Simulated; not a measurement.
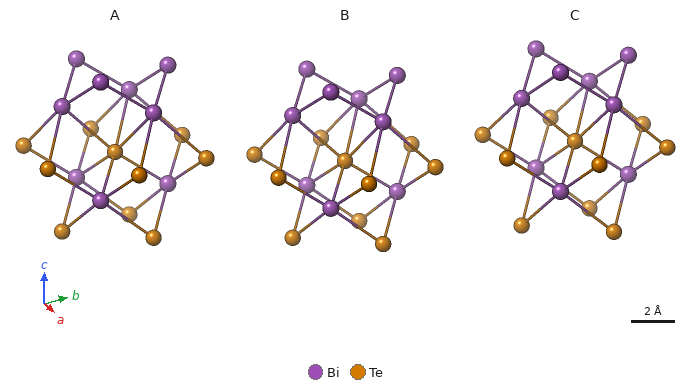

3 geometries from one relaxation of solid Bi4Te3 (set up in R-3m), in shuffled order. Style: ball-and-stick. Shown: the atoms within 5.0 Å of the atom that moves most (axes of the conventional cell (3 times the calculation's cell)), slightly off an axis. Lengths and directions refer to the drawn axes.

The calculation used DFT LDA, scalar-relativistic, plane waves, PAW. Settings: plane-wave cutoff 420 eV; k-point mesh 12 × 12 × 12; occupations gaussian; smearing width 0.01 eV; no spin polarisation; cell and atoms relaxed; force threshold 0.005 eV/Å; at most 80 steps.

Question: Put them in the order of the run, from the start to the converged end.

Answer: C, B, A. They are steps 0, 1, 6, at +0.191 eV per cell of the calculation, +0.106 eV per cell of the calculation relative to the last. The largest moves relative to the cell, 0.15 Å, are those of Te atoms. By element the largest moves are Te 0.15 Å, Bi 0.11 Å. The drawn cell changes as follows: a = b 4.451 → 4.408 Å (−1.0 %), c 41.888 → 41.017 Å (−2.1 %); the volume changes by −3.9 %. Some distances before and after: Bi–Te 3.328 → 3.211 Å, Bi–Bi 3.099 → 3.033 Å, Bi–Te 3.404 → 3.468 Å, Bi–Te 3.119 → 3.060 Å. Among the angles between lasting bonds that change: Bi–Bi–Te 173.0° → 170.2°, Te–Bi–Te 83.9° → 86.7°, Bi–Te–Bi 81.7° → 78.9°. The space group stays R-3m (No. 166). After 5 accepted moves (6 points after the start) the energy has fallen by 0.191 eV per cell of the calculation. The largest force component goes from 0.46 to 0.0013 eV/Å. The pressure goes from −2.65 to 0.00 GPa. The SCF was repeated once at an unchanged geometry on a basis and grid sized afresh for the cell, which shifted the energy by 1.8 meV per cell of the calculation at most. Cost: 10 min on 2 threads of Arm Neoverse V1, with other jobs on the host, peak memory 1.9 GiB.
